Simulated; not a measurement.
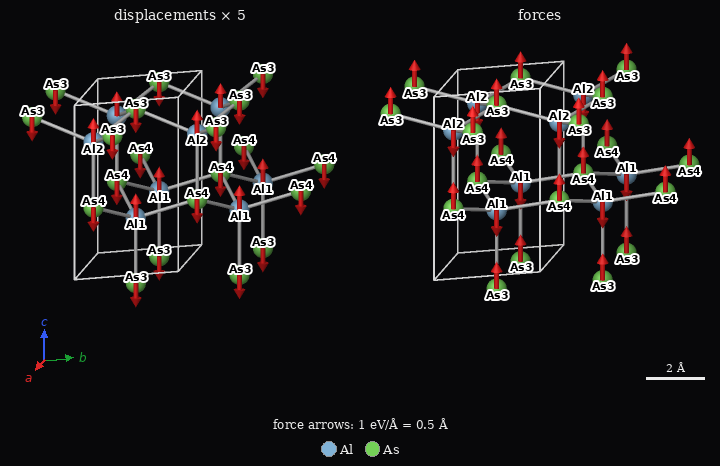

Left: a symmetric starting cell of AlAs (made from another compound by putting Al in place of B), with red arrows for the displacements applied to it (without the part that the change of the cell carries along). Right: the displaced structure with the computed forces. Besides, the cell is strained by +5.2 % along c and +2.2 % across it (volume +10.0 %). A ball-and-stick model of the cell of the calculation, repeated 2 × 2 × 1 with one cell outlined, seen slightly off an axis.

Theory: DFT PBE, scalar-relativistic, plane waves, PAW. (plane-wave cutoff 420 eV; k-point mesh 9 × 9 × 4; occupations gaussian; smearing width 0.02 eV; no spin polarisation)

Q: Where do the forces point?

A: Atoms are displaced by 0.18 Å relative to the cell: Al1 0.18 Å along +c, As3 0.18 Å along −c. No relaxation follows. The starting cell wasn't computed here and needn't be at equilibrium, so the pressure needn't be due to the change alone. The pressure is 14.3 GPa (not all of it need come from the change, since the unchanged cell can be under pressure at this level too). The principal stresses (compression positive) are −0.8 GPa along c and 21.8 GPa across it. The largest forces, 1.9 eV/Å, act on Al1, Al2, As3 and As4; on Al1 it points along −c. The forces point straight back along the displacements (cosine −1.00). Near-neighbour distances before and after: Al–As 2.330 → 2.802 Å, Al–As 2.308 → 2.270 Å. The space group stays P6_3mc (No. 186).

The PBE single point behind this (4 atoms in its input) took 11 s on one thread (processor not recorded). Launch command: `dft run input.yaml --threads 1 --pin off --max-ram 1331MiB --backend cpu --events-out ev --progress --plain --runs-dir out`. The program was a development build.
